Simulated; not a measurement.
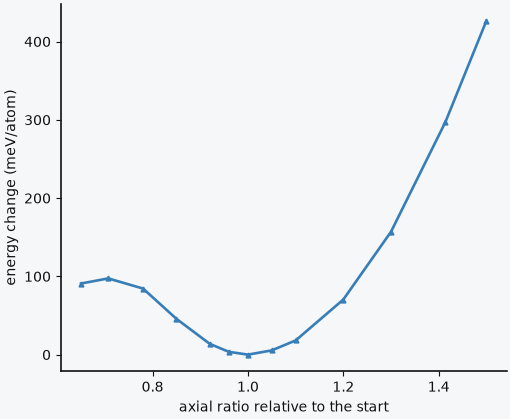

The picture above shows the energy change against relative axial ratio for Al, space group Fm-3m (No. 225).

Starting cell:
```
CELL_PARAMETERS angstrom
0.00000 2.02398 2.02398
2.02398 0.00000 2.02398
2.02398 2.02398 0.00000
ATOMIC_POSITIONS crystal
Al 0.00000 0.00000 0.00000
```

How it was computed, with an electronic-structure code: deformation of a crystal at fixed volume, lengths along the axis scaled against those across it, fractional coordinates fixed, by plane-wave density functional theory with PAW datasets, free energies less that of the undisturbed cell, pressure positive in compression; scalar-relativistic. Level: PBE, no spin polarisation.

- wave cutoff: 420 eV
- k mesh: 22×22×22
- occupations: Gaussian
- smearing width: 0.15 eV
- k shift: (0, 0, 0) (mesh steps)
- start: as given
- path: tetragonal
- axis direction: (0, 0, 1) (Cartesian unit vector)

From this curve and the settings, what does the calculation give for the pressure at the same points?

The pressure goes from 1.4 GPa at relative axial ratio 0.650 to 12.4 GPa at 1.500, not monotonically, with a low of −0.4 GPa at 1.000, and changes sign near 0.92 and 1.08.

| axial ratio relative to the start | pressure (GPa) |
| --- | --- |
| 0.650 | 1.4 |
| 0.707 | 1.5 |
| 0.780 | 1.3 |
| 0.850 | 0.8 |
| 0.920 | 0.0 |
| 0.960 | −0.3 |
| 1.000 | −0.4 |
| 1.050 | −0.2 |
| 1.100 | 0.2 |
| 1.200 | 2.2 |
| 1.300 | 5.0 |
| 1.414 | 9.1 |
| 1.500 | 12.4 |

Note: reference crystal is not relaxed.

Time and hardware: 13 of the runs behind this (PBE single point) took 1.9 to 5 s of wall time each (median 3.4 s), on one thread of Intel Xeon Platinum 8488C (Sapphire Rapids). Launch command: `dft run input.yaml --threads 1 --pin off --max-ram 2560MiB --backend cpu --events-out ev --progress --plain --runs-dir out`. The hosts were shared, so the times are rough. The program was a development build.
